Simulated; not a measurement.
Run report: TiAl₃, geometry relaxation (part 1 of 2)

System: TiAl₃ (4 atoms in the cell).
Method: DFT, PBE, plane waves, PAW, no spin polarisation.

The structure derives from a Materials Project entry. Figures and captions count atoms from 1; the log counts them from 0 in places.

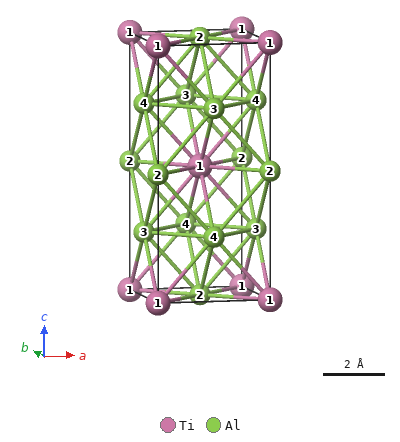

Figure 1. The starting structure (ball-and-stick view of the cell 2 times as large as that of the calculation, set on its symmetry axes, seen slightly off an axis; atoms are numbered from 1 in the order of the input).

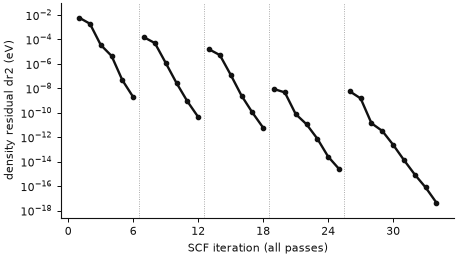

Figure 2. Convergence of the self-consistent field: density residual dr2 against the SCF iteration. The dotted lines part the SCF passes of the relaxation: geometry steps, rejected trials and re-solves on a re-selected basis. The 5 passes take 6 to 9 iterations each, 34 in all.

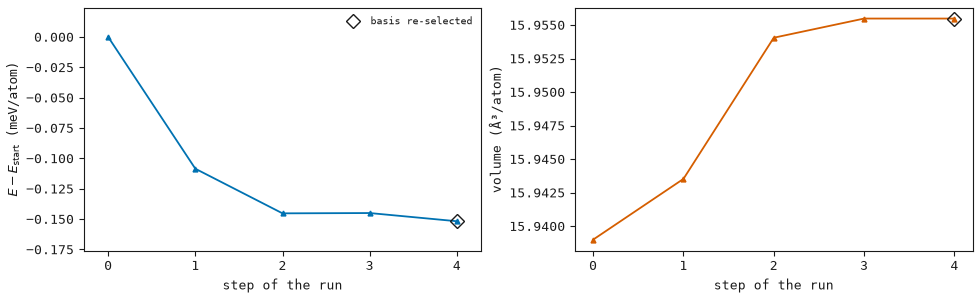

Figure 3. Progress of the relaxation, step by step (the first geometry is step 0 here and step 1 in the log). The atoms keep their places relative to the cell (all moves are under 0.005 Å). Cell: a = b 3.845 → 3.852 Å (+0.2 %), c 8.626 → 8.601 Å (−0.3 %). Volume +0.1 %. Distances before and after: Ti1–Al2 2.719 → 2.724 Å, Al3–Al4 2.719 → 2.724 Å. The space group stays I4/mmm (No. 139). After 3 geometry steps the energy has fallen by 0.1 meV per atom. All forces vanish by symmetry, so only the cell relaxes. Pressure: 0.12 GPa at the start and 0.00 GPa at the end. A last SCF at the same geometry on a re-selected plane-wave basis shifts the energy by next to nothing (0.0 meV per atom). (Atoms are counted from 1 in the order of the input.)

These pictures come from the run below.

Input:
```yaml
crystal:
  lattice:
    - [-1.9223799983, 1.9223799983, 4.3130302295]
    - [1.9223799983, -1.9223799983, 4.3130302295]
    - [1.9223799983, 1.9223799983, -4.3130302295]
  atoms:
    - { symbol: Ti, position: [0.0, 0.0, 0.0] }
    - { symbol: Al, position: [0.5, 0.5, 0.0] }
    - { symbol: Al, position: [0.75, 0.25, 0.5] }
    - { symbol: Al, position: [0.25, 0.75, 0.5] }
basis:
  ecutwfc: 420
kpoints:
  mp_grid: { grid: [6, 6, 6] }
hamiltonian:
  xc: pbe
scf:
  occupations: { method: fermi_dirac, width: 0.15 }
output:
  forces: true
  stress: true
  eigenvalues: true
relax:
  adjacent_minimum: "off"
  f_tol: 0.001
  max_steps: 60
  cell: { stress_tol: 0.01 }
```

Launch command:
```bash
dft run input.yaml --threads 1 --pin off --max-ram 2560MiB --backend cpu --events-out ev --progress --plain --runs-dir out
```

Log:
```
band count auto-derived: 16 (N_el = 21.0; filled up to band 11; 15 by the electrons, moments and atoms)
Engine: dft, x86_64-unknown-linux-gnu
Pseudopotentials: kind: paw
Pseudopotential: Ti, paw, valence charge 12, recommended cutoff 420 eV (normal), Ti.paw
Pseudopotential: Al, paw, valence charge 3, recommended cutoff 420 eV (normal), Al.paw
Functional definition: PBE
  parameter kappa = 0.804
  parameter beta = 0.06672455060314922
  exchange = pbe_x(kappa = kappa, mu = beta*pi^2/3)
  correlation = pbe_c(beta = beta)
Crystal: 4 atoms, lattice volume = 63.756 Å³
Basis set: ecut = 420 eV, 1299 PW (Γ), exchange–correlation on 72×72×72 points (8 copies of the dense FFT grid, shifted against one another)
Bands: 16, of which v1, the nominal top of the filled ones, is band 11 counted from 1 (10 counted from 0)
Symmetry: 16 space group operations
Space group: I4/mmm (ITA 139), of the structure as read, at distance tolerance 4.0e-5 Å
k-points: 30 of 216
Non-local potential: Ti, projectors of the file, l = 0: 3, l = 1: 2, l = 2: 3, l = 3: 1
Non-local potential: Al, projectors of the file, l = 0: 2, l = 1: 2, l = 2: 1
PAW form: soft (Blöchl's): semilocal exchange-correlation on the pseudo side does not see the compensation charge
PAW one-centre angular grid: Ti, 590 points (default); XC on 64 Gauss nodes
PAW one-centre angular grid: Al, 110 points (default); XC on 64 Gauss nodes
Initial density: superposition of atomic densities (neutral atoms: chi_scale 0, normalization atom), corrected by the library's trained network
Initial wavefunctions: pseudopotential atomic-orbital guess
Functional: x = pbe(κ = 0.804, μ = 0.2195149727645171), c = pbe(β = 0.06672455060314922)
SCF iter   1: F=—  HF=-4113.829659 eV  |F-HF|=—  |Δ(HF+E_count)|=         —  Δρ=2.51e-3  dr2=6.09e-3  ethr=1.77e-3  ⟨swp⟩=5.3  Hψ=2685  notcnv=0
preconditioner: auto → Kerker (q_TF=auto, 2.267 Å⁻¹)  [metal: Δε(μ)=0.067 eV  Ē_g=5.850 eV  σ=0.150 eV  W_gap=0.11  n_scr=10 (ndim 8)  ℏωp=16.8 eV  f_vac=0.000  D(μ)=1.71/eV (n_scr^D=10)]
SCF iter   2: F=—  HF=-4113.828916 eV  |F-HF|=—  |Δ(HF+E_count)|=   7.43e-4  Δρ=1.40e-3  dr2=1.94e-3  ethr=2.90e-5  ⟨swp⟩=1.0  Hψ=720  notcnv=0
SCF iter   3: F=—  HF=-4113.828690 eV  |F-HF|=—  |Δ(HF+E_count)|=   2.26e-4  Δρ=2.24e-4  dr2=3.56e-5  ethr=9.26e-6  ⟨swp⟩=2.1  Hψ=565  notcnv=0
SCF iter   4: F=—  HF=-4113.828697 eV  |F-HF|=—  |Δ(HF+E_count)|=   7.42e-6  Δρ=6.71e-5  dr2=4.49e-6  ethr=1.70e-7  ⟨swp⟩=2.7  Hψ=764  notcnv=0
iter 5 did not close the SCF: its close was put off for the readings that it lacked (scf_convergence_deferred on its scf_iter line)
SCF iter   5: F=-4113.828696 eV  HF=-4113.828696 eV  |F-HF|=1.71e-8  |Δ(HF+E_count)|=   7.75e-7  Δρ=8.25e-6  dr2=4.59e-8  ethr=2.14e-8  ⟨swp⟩=2.2  Hψ=574  notcnv=0
SCF iter   6: F=-4113.828696 eV  HF=-4113.828696 eV  |F-HF|=6.59e-10  |Δ(HF+E_count)|=   8.80e-9  Δρ=1.98e-6  dr2=1.91e-9  ethr=2.19e-10  ⟨swp⟩=1.3  Hψ=1476  notcnv=0
the search or the solves at the SCF's close seem to have found levels that the self-consistency loop had missed (the run counts 1). By its estimate they hold 2.14e-11 electrons. The energies and the density leave them out; if the run goes on with those levels, later outputs use occupations computed again with them
SCF 1 converged in 6 iterations: F = -4113.828696 eV  dr2 = 1.91e-9
  greatest PAW one-centre occupation: 0.999 electrons in one spin orbital (limit 2), on the Ti atom at site 0 (counted from 0), in its partial waves of l = 0
relax step   1: F+E_penalty+E_count = -4113.82869625 eV  Δ(F+E_penalty+E_count) = +0.000e0 eV  max|allowed force component| = 5.204e-18 eV/Å  Δτ_max = 0.0000 Å  P = +0.125 GPa  Ω = 63.756 Å³  (6 SCF iters, dr2 threshold 1.00e-7 eV, accepted)
Crystal: 4 atoms, lattice volume = 63.774 Å³
Basis set: ecut = 420 eV, 1291 PW (Γ), exchange–correlation on 72×72×72 points (8 copies of the dense FFT grid, shifted against one another)
Initial density: handed on by an earlier stage of this run
Initial wavefunctions: those handed on with the density
iter 1 solved again at ethr=6.04e-7 eV; its pass at ethr=3.10e-3 eV (dr2=1.27e-4 eV) is discarded
SCF iter   1: F=—  HF=-4113.829151 eV  |F-HF|=—  |Δ(HF+E_count)|=         —  Δρ=4.45e-4  dr2=1.50e-4  ethr=6.04e-7  ⟨swp⟩=2.0  Hψ=2814  notcnv=0
preconditioner: auto → Kerker (q_TF=auto, 2.267 Å⁻¹)  [metal: Δε(μ)=0.083 eV  Ē_g=5.831 eV  σ=0.150 eV  W_gap=0.14  n_scr=10 (ndim 8)  ℏωp=16.8 eV  f_vac=0.000  D(μ)=1.77/eV (n_scr^D=10)]
SCF iter   2: F=—  HF=-4113.829141 eV  |F-HF|=—  |Δ(HF+E_count)|=   9.54e-6  Δρ=2.47e-4  dr2=5.03e-5  ethr=6.04e-7  ⟨swp⟩=1.0  Hψ=480  notcnv=0
SCF iter   3: F=—  HF=-4113.829130 eV  |F-HF|=—  |Δ(HF+E_count)|=   1.15e-5  Δρ=3.10e-5  dr2=1.20e-6  ethr=2.39e-7  ⟨swp⟩=2.7  Hψ=674  notcnv=0
iter 4 did not close the SCF: its close was put off for the readings that it lacked (scf_convergence_deferred on its scf_iter line)
SCF iter   4: F=-4113.829130 eV  HF=-4113.829130 eV  |F-HF|=9.06e-9  |Δ(HF+E_count)|=   3.25e-7  Δρ=7.91e-6  dr2=2.69e-8  ethr=5.73e-9  ⟨swp⟩=2.1  Hψ=641  notcnv=0
iter 5 did not close the SCF: its close was put off for the readings that it lacked (scf_convergence_deferred on its scf_iter line)
SCF iter   5: F=-4113.829130 eV  HF=-4113.829130 eV  |F-HF|=3.67e-10  |Δ(HF+E_count)|=   3.01e-9  Δρ=1.25e-6  dr2=8.56e-10  ethr=1.28e-10  ⟨swp⟩=2.4  Hψ=701  notcnv=0
SCF iter   6: F=-4113.829130 eV  HF=-4113.829130 eV  |F-HF|=1.64e-11  |Δ(HF+E_count)|=  3.73e-11  Δρ=3.11e-7  dr2=4.48e-11  ethr=4.07e-12  ⟨swp⟩=1.0  Hψ=1412  notcnv=0
SCF 2 converged in 6 iterations: F = -4113.829130 eV  dr2 = 4.48e-11
relax step   2: F+E_penalty+E_count = -4113.82912961 eV  Δ(F+E_penalty+E_count) = -4.334e-4 eV  max|allowed force component| = 1.496e-17 eV/Å  Δτ_max = 0.0000 Å  P = +0.073 GPa  Ω = 63.774 Å³  energy of the carried Pulay correction = -7.197e-6 eV  (6 SCF iters, dr2 threshold 4.00e-7 eV, accepted)
Crystal: 4 atoms, lattice volume = 63.816 Å³
iter 1 solved again at ethr=5.66e-8 eV; its pass at ethr=3.10e-3 eV (dr2=1.19e-5 eV) is discarded
SCF iter   1: F=—  HF=-4113.829267 eV  |F-HF|=—  |Δ(HF+E_count)|=         —  Δρ=1.50e-4  dr2=1.57e-5  ethr=5.66e-8  ⟨swp⟩=2.1  Hψ=2763  notcnv=0
preconditioner: auto → Kerker (q_TF=auto, 2.267 Å⁻¹)  [metal: Δε(μ)=0.076 eV  Ē_g=5.828 eV  σ=0.150 eV  W_gap=0.13  n_scr=10 (ndim 8)  ℏωp=16.8 eV  f_vac=0.000  D(μ)=1.76/eV (n_scr^D=10)]
SCF iter   2: F=—  HF=-4113.829279 eV  |F-HF|=—  |Δ(HF+E_count)|=   1.15e-5  Δρ=8.37e-5  dr2=5.23e-6  ethr=5.66e-8  ⟨swp⟩=1.0  Hψ=480  notcnv=0
iter 3 did not close the SCF: its close was put off for the readings that it lacked (scf_convergence_deferred on its scf_iter line)
SCF iter   3: F=-4113.829277 eV  HF=-4113.829277 eV  |F-HF|=7.34e-8  |Δ(HF+E_count)|=   1.23e-6  Δρ=1.09e-5  dr2=1.28e-7  ethr=2.49e-8  ⟨swp⟩=2.5  Hψ=660  notcnv=0
iter 4 did not close the SCF: its close was put off for the readings that it lacked (scf_convergence_deferred on its scf_iter line)
SCF iter   4: F=-4113.829277 eV  HF=-4113.829277 eV  |F-HF|=8.58e-10  |Δ(HF+E_count)|=   3.61e-8  Δρ=2.47e-6  dr2=2.52e-9  ethr=6.12e-10  ⟨swp⟩=2.1  Hψ=632  notcnv=0
iter 5 did not close the SCF: its close was put off for the readings that it lacked (scf_convergence_deferred on its scf_iter line)
SCF iter   5: F=-4113.829277 eV  HF=-4113.829277 eV  |F-HF|=5.46e-11  |Δ(HF+E_count)|=  3.08e-10  Δρ=4.45e-7  dr2=1.05e-10  ethr=1.20e-11  ⟨swp⟩=2.5  Hψ=768  notcnv=0
SCF iter   6: F=-4113.829277 eV  HF=-4113.829277 eV  |F-HF|=5.46e-12  |Δ(HF+E_count)|=  9.09e-12  Δρ=1.13e-7  dr2=5.92e-12  ethr=1.00e-12  ⟨swp⟩=1.1  Hψ=1280  notcnv=0
SCF 3 converged in 6 iterations: F = -4113.829277 eV  dr2 = 5.92e-12
relax step   3: F+E_penalty+E_count = -4113.82927734 eV  Δ(F+E_penalty+E_count) = -1.477e-4 eV  max|allowed force component| = 1.908e-17 eV/Å  Δτ_max = 0.0000 Å  P = +0.009 GPa  Ω = 63.816 Å³  energy of the carried Pulay correction = -2.155e-5 eV  (6 SCF iters, dr2 threshold 3.46e-7 eV, accepted)
Crystal: 4 atoms, lattice volume = 63.822 Å³
iter 1 solved again at ethr=4.47e-11 eV; its pass at ethr=3.10e-3 eV (dr2=9.38e-9 eV) is discarded
```

Run time: the PBE cell relaxation behind this (4 atoms in its input) took 17 s of wall time on one thread of AMD EPYC 7R43 (Zen 3), with a peak memory of 0.43 GiB. The host was shared, so the time is rough. The program was a development build.
